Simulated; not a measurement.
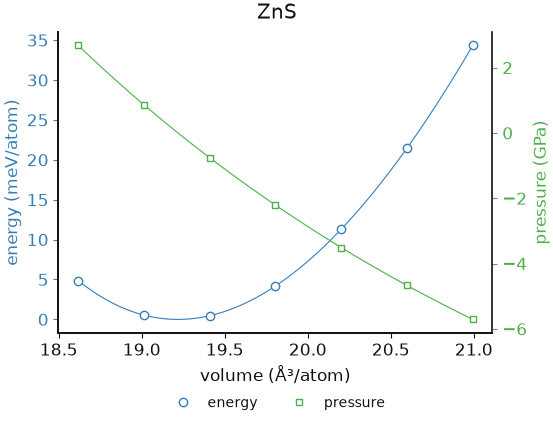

Plotted: energy and pressure against volume for ZnS, space group P6_3mc (No. 186).

Cell as given: a = 3.823 Å, b = 3.823 Å, c = 12.520 Å, α = 90.00°, β = 90.00°, γ = 120.00°; 8 atoms.

Calculation: all-electron LAPW DFT, no spin polarisation; energies at scaled volumes of the given cell, shape and fractions fixed, counted from the fit's minimum, third-order Birch-Murnaghan fit. Level: PBEsol.

- k mesh: 8×8×3
- occupations: Fermi–Dirac
- smearing width: 0.05 eV
- potentials: all electron LAPW, scalar relativistic
- program settings: basis error eV/atom 0.001

Tabulate the plotted points.

```tsv
volume (Å³/atom)	energy (meV/atom)	pressure (GPa)
18.62	4.87	2.68
19.01	0.54	0.86
19.41	0.46	-0.76
19.81	4.19	-2.21
20.20	11.31	-3.51
20.60	21.46	-4.67
20.99	34.33	-5.71
```

Keep in mind: the atomic fractions, and in a volume scan the shape, are frozen while scaling, which makes layered, chain and framework solids too stiff.

Run time: the PBEsol equation of state behind this (8 atoms in its input) took 4.5 min of wall time on 4 threads of Intel Xeon Platinum 8259CL (Skylake/Cascade Lake). The host was shared, and the program was a development build.
